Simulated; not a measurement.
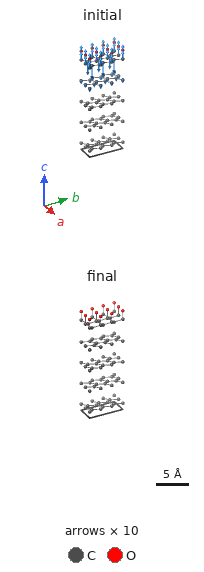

The structure of a slab of composition C$_{10}$O (cut from the P6_3/mmc phase) before (top) and after (bottom) a constrained relaxation, at one scale. The blue arrows give the displacements, 10 times their true length.

A ball-and-stick model of the 2 × 3 repeat of the cell, outlined in the plane, without the vacuum, seen slightly off an axis.

Case: O put at a top C site. The slab is the (0 0 1) face of C with O on it. 4 atoms are held fixed.

All numbers below come from DFT PBE+D3(BJ), scalar-relativistic, plane waves, PAW.

Input file:
```yaml
crystal:
  lattice:
    - [2.4649796668, 0.0, 0.0]
    - [-1.2324898334, 2.1347350113, 0.0]
    - [0.0, 0.0, 32.4768659153]
  atoms:
    - { symbol: C, position: [0.0, 0.0, 0.2617247692] }
    - { symbol: C, position: [0.6666666667, 0.3333333333, 0.261724762] }
    - { symbol: C, position: [0.0, 0.0, 0.3654668122] }
    - { symbol: C, position: [0.3333333333, 0.6666666667, 0.365466805] }
    - { symbol: C, position: [0.0, 0.0, 0.4692088552] }
    - { symbol: C, position: [0.6666666667, 0.3333333333, 0.4692088479] }
    - { symbol: C, position: [0.0, 0.0, 0.5729508981] }
    - { symbol: C, position: [0.3333333333, 0.6666666667, 0.5729508909] }
    - { symbol: C, position: [0.0, 0.0, 0.6766929411] }
    - { symbol: C, position: [0.6666666667, 0.3333333333, 0.6766929339] }
    - { symbol: O, position: [0.0, 0.0, 0.7204163719] }
basis:
  ecutwfc: 420
kpoints:
  mp_grid: { grid: [12, 12, 1] }
hamiltonian:
  xc: pbe
  dispersion: d3bj
scf:
  occupations: { method: gaussian, width: 0.1 }
output:
  forces: true
  eigenvalues: true
  write_density: true
  write_potential: true
  elf: true
  volumetric_format: npy
relax:
  adjacent_minimum: "off"
  f_tol: 0.03
  max_steps: 70
  constraints: [{ sites: [0, 1, 2, 3] }]
efield:
  axis: 3
  dipole_correction: true
  ramp_width: 0.04
```

Launched with:
```bash
dft run input.yaml --threads 1 --pin off --max-ram 2560MiB --backend cpu --events-out ev --progress --plain --runs-dir out
```

> Describe what moved and what it gained.

C10 moves most: 0.22 Å along the normal (−c). By element the largest moves are C 0.22 Å, O 0.10 Å. The cell stays as it was. Among the contacts that change: C9–C10 1.423 → 1.466 Å, C9–O11 1.420 → 1.385 Å. Among the angles between lasting bonds that change: C10–C9–O11 90.0° → 103.9°, C10–C9–C10 120.0° → 114.4°. The energy falls by 0.516 eV per cell of the calculation in 5 geometry steps. Largest force component: 3.2 eV/Å at the start, 0.015 eV/Å at the end.

Limits of the set-up: the periodic images lie only 2.5 Å apart, so the values are limited by the cell's size.

The PBE+D3(BJ) relaxation behind this (11 atoms in its input) took 70 s on one thread of Intel Xeon Platinum 8488C (Sapphire Rapids), with a peak memory of 0.47 GiB. The host was shared, and the program was a development build.
